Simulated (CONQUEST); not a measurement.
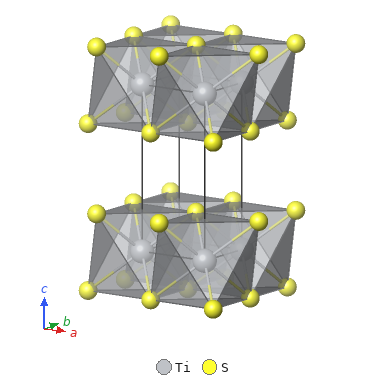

System: TiS₂, space group P-3m1 (No. 164). The picture shows the conventional cell.

The given structure:
```yaml
crystal:
  lattice:
    - [3.41200, 0.00000, 0.00000]
    - [0.00000, 5.69500, 0.00000]
    - [0.00000, 0.00000, 5.90976]
  atoms:
    - { symbol: Ti, position: [0.00000, 0.00000, 0.00000] }
    - { symbol: Ti, position: [0.50000, 0.00000, 0.50000] }
    - { symbol: S, position: [0.00000, 0.75000, 0.33333] }
    - { symbol: S, position: [0.50000, 0.75000, 0.83333] }
    - { symbol: S, position: [0.00000, 0.25000, 0.66667] }
    - { symbol: S, position: [0.50000, 0.25000, 0.16667] }
```

Calculation (CONQUEST 1.3): DFT in numerical atomic orbitals with pseudopotentials, collinear spins; energies at scaled volumes of the given cell, shape and fractions fixed, counted from the fit's minimum, third-order Birch-Murnaghan fit. Level: PBEint, collinear spin.

- k mesh: 7×4×4
- occupations: Fermi–Dirac
- smearing width: 0.027 eV
- potentials: PseudoDojo NC PBEsol
- program settings: basis SZ, grid points 32,60,60

Predict the energy and pressure against volume. The volume takes the values 17.99, 18.37, 18.76, 19.14, 19.52, 19.90, 20.29 Å³/atom.

A third-order Birch–Murnaghan fit gives V0 = 19.55 Å³/atom, B0 = 102 GPa and B′ = 4.5. The energy is 45.72 meV/atom at volume 17.99 Å³/atom and 8.28 meV/atom at 20.29 Å³/atom; the lowest computed point is at volume 19.52 Å³/atom (0.02 meV/atom). The pressure falls from 10.14 GPa at volume 17.99 Å³/atom to −3.43 GPa at 20.29 Å³/atom, and changes sign near 19.54 Å³/atom.

| volume (Å³/atom) | energy (meV/atom) | pressure (GPa) |
| --- | --- | --- |
| 17.99 | 45.72 | 10.14 |
| 18.37 | 25.03 | 7.21 |
| 18.76 | 10.97 | 4.67 |
| 19.14 | 2.74 | 2.21 |
| 19.52 | 0.02 | 0.10 |
| 19.90 | 2.05 | −1.79 |
| 20.29 | 8.28 | −3.43 |

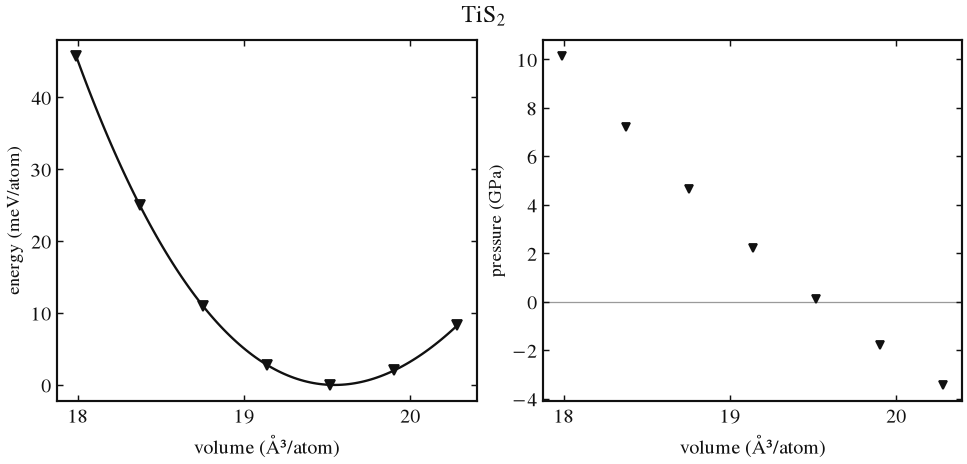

Note: potential of other functional; small atomic basis; shape and atomic fractions are frozen while scaling, which makes layered, chain and framework solids too stiff.

Cost: the PBEint equation of state behind this took 10 min of wall time on one thread of Intel Xeon Platinum 8375C (Ice Lake). The host was shared with other jobs, which can slow a run.
